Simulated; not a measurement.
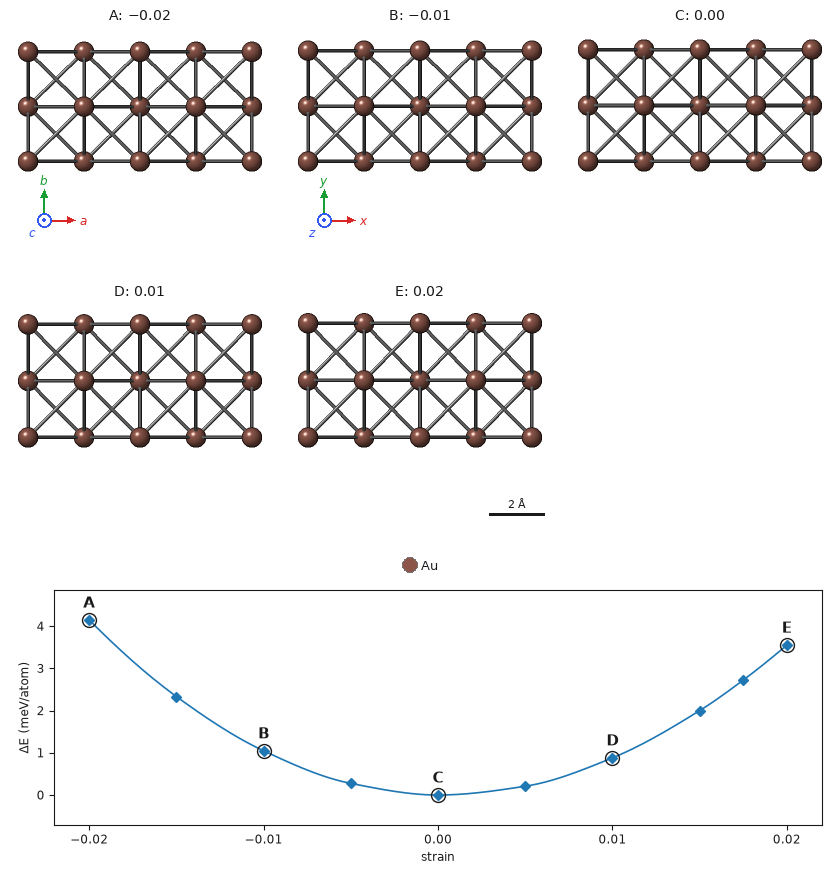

A crystal of Au (Fm-3m): the cell is strained along y alone, with the atoms kept at their fractional coordinates. x, y and z are the Cartesian axes of the input. The lettered frames are marked on the plot. Style: ball-and-stick. Shown: the conventional cell (4 times the calculation's cell), repeated 2 × 1 × 2 with one cell outlined, along the c axis. Lengths and directions refer to the drawn axes.

Level of theory: DFT r2SCAN, scalar-relativistic, plane waves, PAW. Settings: plane-wave cutoff 500 eV; k-point mesh 24 × 24 × 24; occupations gaussian; smearing width 0.15 eV; no spin polarisation. Energies (free energies at the smearing named) are counted from the relaxed crystal.

What does the scan show?

Of the computed points the lowest is at the strain 0.00, 0.00 meV/atom. At the ends of the scan the energy is 4.15 meV/atom (−0.02) and 3.55 meV/atom (0.02). The curvature at zero strain, (1/V) d²E/dε², is about 180 GPa; it is C₂₂ with clamped ions. The distortion takes the space group from Fm-3m to I4/mmm. At the strain −0.02 the cell of the drawing goes b 4.124 → 4.042 Å.

The computed points:

```csv
strain,ΔE (meV/atom)
−0.0200,4.15
−0.0150,2.33
−0.0100,1.05
−0.0050,0.28
0.0000,0.00
0.0050,0.21
0.0100,0.88
0.0150,2.00
0.0175,2.72
0.0200,3.55
```

Time and hardware: 10 of the runs behind this (r2SCAN single point) took 12 to 30 s of wall time each (median 23 s), on one thread of Arm Neoverse V2. Launch command: `dft run input.yaml --threads 1 --pin off --max-ram 2560MiB --backend cpu --events-out ev --progress --plain --runs-dir out`. The hosts were shared with other jobs. The program was a development build.
